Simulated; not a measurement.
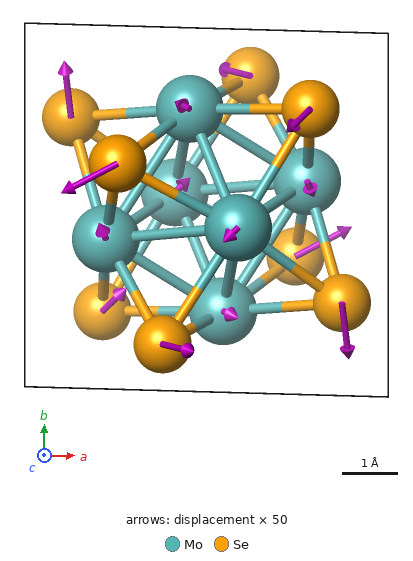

A relaxation of crystalline Mo$_{3}$Se$_{4}$ (set up in R-3). The starting structure is drawn; purple arrows show the displacements (the part carried along by the change of the cell is left out), magnified 50 times.

Style: ball-and-stick. Shown: the cell of the calculation, along the c axis.

All numbers below come from DFT PBEsol, scalar-relativistic, plane waves, PAW.

The input:
```yaml
crystal:
  lattice:
    - [4.7725, 2.7554041597, 3.7366666667]
    - [-4.7725, 2.7554041597, 3.7366666667]
    - [0.0, -5.5108083194, 3.7366666667]
  atoms:
    - { symbol: Mo, position: [0.223, 0.4129, 0.5461] }
    - { symbol: Mo, position: [0.5461, 0.223, 0.4129] }
    - { symbol: Mo, position: [0.4129, 0.5461, 0.223] }
    - { symbol: Mo, position: [0.777, 0.5871, 0.4539] }
    - { symbol: Mo, position: [0.4539, 0.777, 0.5871] }
    - { symbol: Mo, position: [0.5871, 0.4539, 0.777] }
    - { symbol: Se, position: [0.3792, 0.1274, 0.7447] }
    - { symbol: Se, position: [0.7447, 0.3792, 0.1274] }
    - { symbol: Se, position: [0.1274, 0.7447, 0.3792] }
    - { symbol: Se, position: [0.6208, 0.8726, 0.2553] }
    - { symbol: Se, position: [0.2553, 0.6208, 0.8726] }
    - { symbol: Se, position: [0.8726, 0.2553, 0.6208] }
    - { symbol: Se, position: [0.2137, 0.2137, 0.2137] }
    - { symbol: Se, position: [0.7863, 0.7863, 0.7863] }
basis:
  ecutwfc: 420
kpoints:
  mp_grid: { grid: [6, 6, 6] }
hamiltonian:
  xc: pbesol
scf:
  occupations: { method: gaussian, width: 0.1 }
output:
  forces: true
  stress: true
  eigenvalues: true
  write_density: true
  write_potential: true
  elf: true
  volumetric_format: npy
relax:
  adjacent_minimum: "off"
  f_tol: 0.005
  max_steps: 80
  cell: { stress_tol: 0.05 }
```

Launched with:
```bash
dft run input.yaml --threads 4 --pin off --max-ram 10240MiB --backend cpu --events-out ev --progress --plain --runs-dir out
```

### Atoms of which element are displaced furthest, and by how much?

Selenium: up to 0.024 Å, against 0.009 Å for molybdenum.

### Describe the change and its energy.

The largest moves relative to the cell, 0.024 Å, are those of Se7, Se8, Se9, Se10, Se11 and Se12. Se7 goes roughly along [1 0 2]. By element the largest moves are Se 0.024 Å, Mo 0.009 Å. The volume changes by −1.9 %, with a = b = c 6.658 → 6.614 Å (−0.7 %), α 91.6° → 91.3°, β 91.6° → 91.3°, γ 91.6° → 91.3°. Among the contacts that change: Mo1–Se11 2.546 → 2.523 Å, Mo1–Mo5 2.837 → 2.821 Å, Mo1–Se13 2.547 → 2.531 Å, Mo1–Se12 2.598 → 2.584 Å. The space group stays R-3 (No. 148). Over 4 accepted moves (7 points after the start) the energy falls by 3.0 meV per atom. The largest force component goes from 0.29 to 0.00067 eV/Å. Pressure: −2.19 GPa at the start and 0.00 GPa at the end. The line search rejected the trial steps at points 1, 5 of the run, counted from 0. At 1 point the geometry stayed and the basis and grid were re-selected for the new cell (energy shift of 0.1 meV per atom at most each time).

Timing: the PBEsol cell relaxation behind this (14 atoms in its input) needed 4 min of wall time on 4 threads of Intel Xeon Platinum 8488C (Sapphire Rapids), with a peak memory of 1.8 GiB. The host was shared, so the time is rough. The program was a development build.
